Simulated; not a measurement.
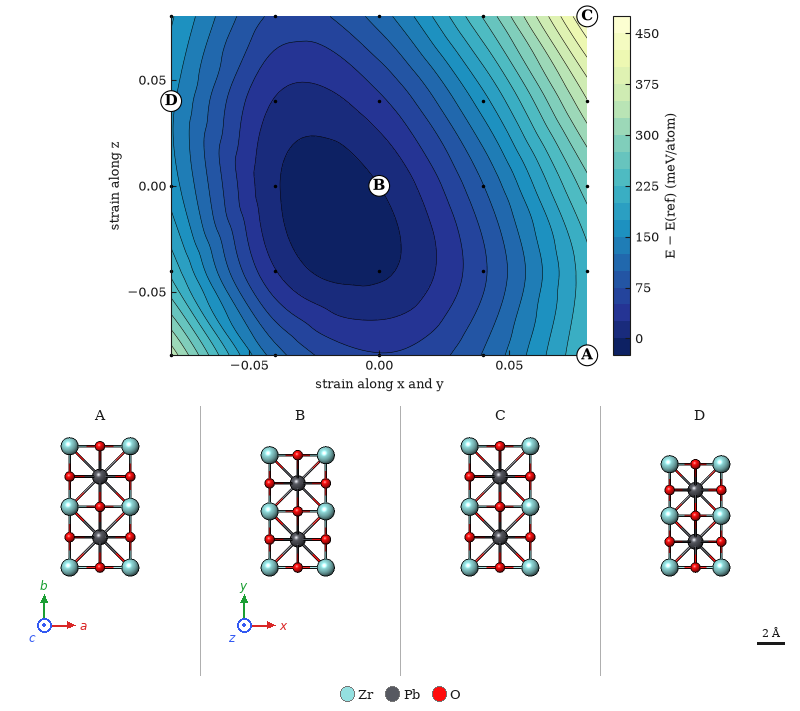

Energy scan for solid ZrPbO₃ (Pm-3m), in which the cell is strained equally along x and y and separately along z, with the atoms kept at their fractional coordinates. x, y and z are the Cartesian axes of the input. The map is interpolated between the computed points (dots). The lettered frames are marked on it. Style: ball-and-stick. Shown: the cell of the calculation, repeated 1 × 2 × 1 with one cell outlined, along the c axis.

Level of theory: DFT PBEsol, scalar-relativistic, plane waves, PAW. Settings: plane-wave cutoff 420 eV; k-point mesh 6 × 6 × 6; occupations gaussian; smearing width 0.05 eV; no spin polarisation. Energies (free energies at the smearing named) are counted from the cell as listed in its source, which wasn't relaxed.

What does the map show?

In pairs of (strain along x and y; strain along z): the lowest computed point lies at (0.000, −0.040) (−5 meV/atom), the highest at (0.080, 0.080) (453 meV/atom). The valley is tilted: raising the in-plane strain is made harder by raising the strain along z. Over the ranges scanned the energy rises more along the first axis, the in-plane strain. The pressure runs from −25.5 GPa at (0.080, 0.080) to 52.9 GPa at (−0.080, −0.080). The frames lie at A (0.080, −0.080): 227 meV/atom, B (0.000, 0.000): 0 meV/atom, C (0.080, 0.080): 453 meV/atom, D (−0.080, 0.040): 156 meV/atom.

The computed points:

Rows: strain along x and y; columns: strain along z; values in meV/atom.

```
        −0.080  −0.040  0.000  0.040  0.080
−0.080     341     218    164    156    178
−0.040     113      26      4     23     69
 0.000      52      −5      0     44    112
 0.040     102      71     99    165    252
 0.080     227     216    264    349    453
```

Cost: 25 of the runs behind this (PBEsol single point; inputs of 5 atoms) took 2.3 to 6.8 s of wall time each (median 4.6 s), on one thread of Arm Neoverse N1 or Arm Neoverse V1. Launch command: `dft run input.yaml --threads 1 --pin off --max-ram 2560MiB --backend cpu --events-out ev --progress --plain --runs-dir out`. The hosts were shared with other jobs. The program was a development build.
